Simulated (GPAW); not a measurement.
System: MoS₂ (space group R3m).

Calculation (GPAW 26.7.0): PAW DFT in plane waves, on a grid or in atomic orbitals, no spin polarisation; energies at scaled volumes of the given cell, shape and fractions fixed, counted from the fit's minimum, third-order Birch-Murnaghan fit. All runs: no spin polarisation.

- k mesh: 7×7×7
- occupations: Fermi–Dirac
- smearing width: 0.05 eV
- potentials: GPAW PAW data sets (gpaw data 1.2.1)
- wave cutoff: 600 eV

What does the calculation give for the energy against volume, with one curve for each functional? The cases: r2SCAN; LDA.

The fitted equilibrium volumes, smallest first, are LDA 17.409, r2SCAN 18.220 Å³/atom. The fitted bulk moduli, smallest first, are r2SCAN 147.8, LDA 161.6 GPa.

r2SCAN:
| volume (Å³/atom) | energy (meV/atom) |
| --- | --- |
| 16.66 | 71.58 |
| 17.02 | 41.13 |
| 17.37 | 19.72 |
| 17.73 | 6.42 |
| 18.08 | 0.48 |
| 18.44 | 1.17 |
| 18.79 | 7.83 |

LDA:
| volume (Å³/atom) | energy (meV/atom) |
| --- | --- |
| 16.66 | 17.36 |
| 17.02 | 4.58 |
| 17.37 | 0.04 |
| 17.73 | 2.86 |
| 18.08 | 12.29 |
| 18.44 | 27.65 |
| 18.79 | 48.33 |

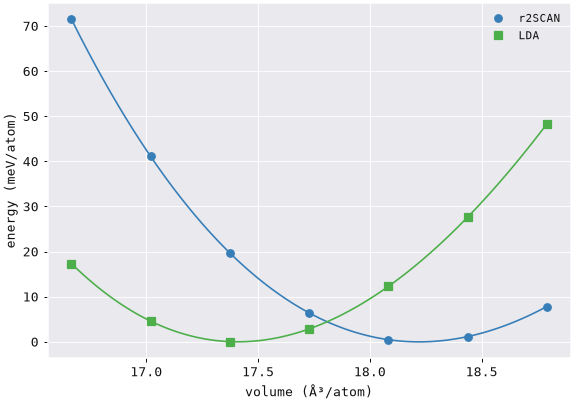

Limits of the calculation: the atomic fractions, and in a volume scan the shape, are frozen while scaling, which makes layered, chain and framework solids too stiff.

Wall time of the runs with 3 atoms in the input: LDA equation of state, 99 s on 4 MPI ranks of Intel Xeon 6975P-C (Granite Rapids); r2SCAN equation of state, 11 min on 4 MPI ranks of Arm Neoverse V2. Each time covers all that its run computed. The hosts were shared, so the times are rough.
